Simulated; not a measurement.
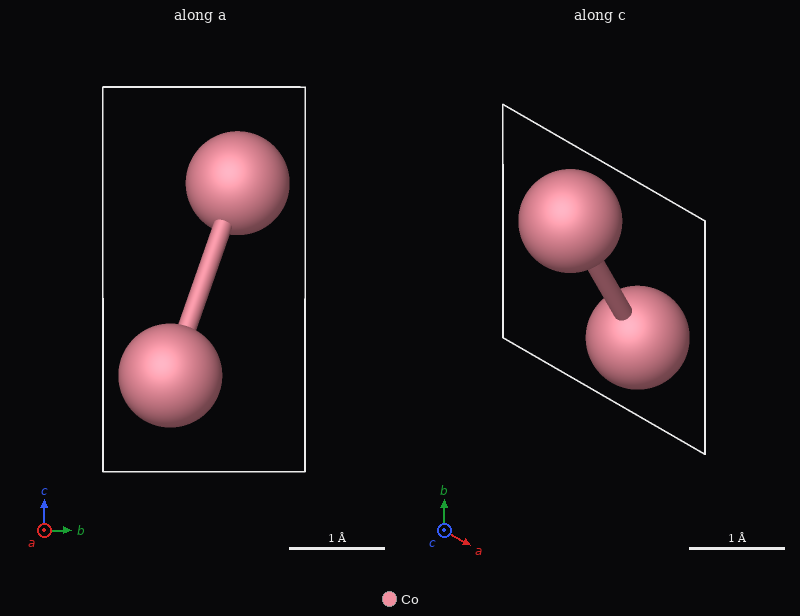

Structure drawing (ball-and-stick), viewed along the a axis and along the c axis. The simulation cell is drawn as a box.

Here is the input:
```yaml
crystal:
  lattice:
    - [2.456418903, 0.0, 0.0]
    - [-1.2282094515, 2.1273211723, 0.0]
    - [0.0, 0.0, 4.0488605087]
  atoms:
    - { symbol: Co, position: [0.6666666667, 0.3333333333, 0.25], spin: 1.8 }
    - { symbol: Co, position: [0.3333333333, 0.6666666667, 0.75], spin: 1.8 }
basis:
  ecutwfc: 420
kpoints:
  mp_grid: { grid: [30, 30, 16] }
hamiltonian:
  xc: pbesol
scf:
  occupations: { method: gaussian, width: 0.15 }
output:
  forces: true
  stress: true
  eigenvalues: true
  populations: true
magnetization:
  spin_polarized: true
```
Run as:
```sh
dft run input.yaml --threads 1 --pin off --max-ram 2560MiB --backend cpu --events-out ev --progress --plain --runs-dir out
```

Method used: DFT PBEsol, scalar-relativistic, plane waves, PAW. It ran with a basis cut at 420 eV, k-points on a 30×30×16 grid, Gaussian smearing of 0.15 eV, collinear spins.

> What does the calculation say: metal or gapped?

No gap: in this calculation bands cross the Fermi level.

> Give the pressure and its sign.

The computed pressure is -4.5 GPa (stretched: it would shrink). The stress isn't hydrostatic: its largest component is 8.6 GPa in size.

> Does it come out magnetic?

Yes: the net moment is 3.2 μB and the absolute magnetisation 3.5 μB for the cell drawn.

The structure was taken from a structure listed in the Materials Project. The cell was then strained or its atoms displaced on purpose. It went into a calculation with the program.

At this level of theory the cell isn't at rest (stretched, at -4 GPa), so its distances can differ from those at equilibrium, the more so the softer the solid, and its magnetic state may change on relaxation.

The PBEsol single point behind this (2 atoms in its input) needed 61 s on one thread of Intel Xeon Platinum 8259CL (Skylake/Cascade Lake), with a peak memory of 0.9 GiB. The host was shared, and the program was a development build.
